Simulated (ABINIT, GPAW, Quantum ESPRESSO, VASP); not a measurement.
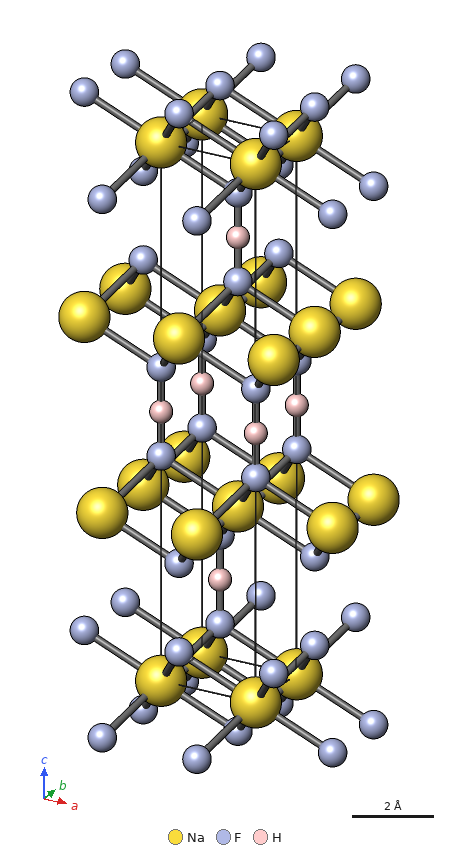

NaHF2, delafossite (3R) type, space group R-3m (No. 166), a = 3.474 Å, b = 3.474 Å, c = 13.750 Å, α = 90.00°, β = 90.00°, γ = 120.00°. Crystal structure, ball-and-stick style, seen slightly off an axis. The lines enclose the conventional unit cell; boundary atoms appear with their images. Every bond is drawn to its end, so some atoms lie outside the box. The cell is a structure as deposited in the Crystallography Open Database.

One fixed geometry in four programs or potential sets. Alike in all runs: functional PBE; k mesh 9 × 9 × 9 on the run's cell of 4 atoms; occupations fermi-dirac, width 0.05 eV; no spin polarisation; no spin-orbit coupling.

| program | gap (eV) | pressure (GPa) |
| --- | --- | --- |
| VASP (PBE potentials, release 64 Na_pv, F, H) | ? | ? |
| GPAW (PAW data 1.2.1) | 6.97 | 0.8 |
| ABINIT (JTH PAW PBE v2.0) | 6.96 | 2.4 |
| Quantum ESPRESSO (SSSP 1.3 efficiency) | 6.95 | 2.4 |

### Estimate the row of VASP (PBE potentials, release 64 Na_pv, F, H).

A gap of 6.95 eV and a pressure of 1.9 GPa. The other rows span 6.95 to 6.97 eV and 0.8 to 2.4 GPa.

Gaps are the least found on the k-mesh; a mesh with odd divisions misses some points on the zone boundary, so where the band edges lie there the true gap is smaller. Plane-wave pressures hold the error of each finite cutoff.

Wall times with 4 atoms in the input: PBE single point in Quantum ESPRESSO, 1.8 min on one thread. The times give a sense of scale. The hosts were shared, so the times are rough. Quantum ESPRESSO was version 7.5.
